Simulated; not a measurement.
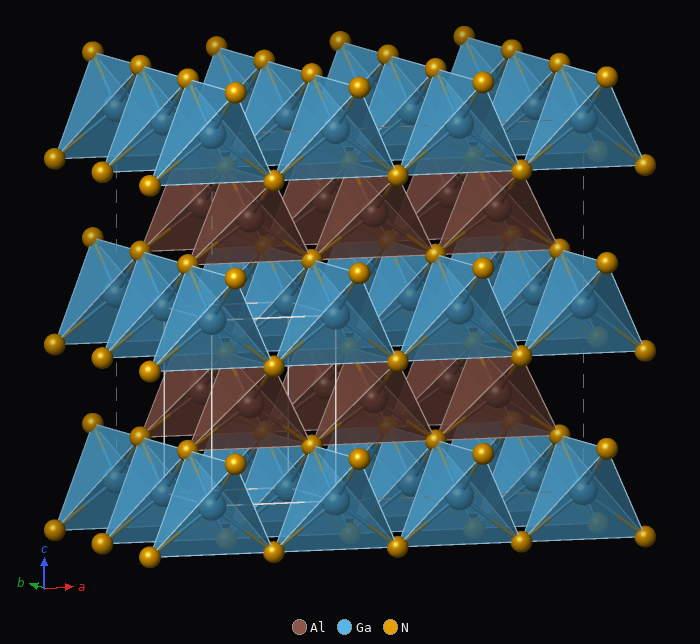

Polyhedra are drawn about Al and Ga (bonds: Al–N below 2.1 Å and Ga–N below 2.2 Å); other atoms are plain spheres.

AlGaN₂ (space group P-4m2, No. 115). Coordinates: the input geometry of an electronic-structure calculation (not necessarily at equilibrium).

Sharing among the drawn polyhedra:

| site | polyhedron | corner-sharing neighbours | edge-sharing | face-sharing | bond (Å) |
| --- | --- | --- | --- | --- | --- |
| Al | AlN4 tetrahedron | 12 | 0 | 0 | 1.91 |
| Ga | GaN4 tetrahedron | 12 | 0 | 0 | 1.97 |

They form a three-dimensional framework of corner-sharing tetrahedra.

Run time: a run of the PBE single point behind this took 12 s of wall time on 4 threads of Arm Neoverse N1. Shared host; development build.
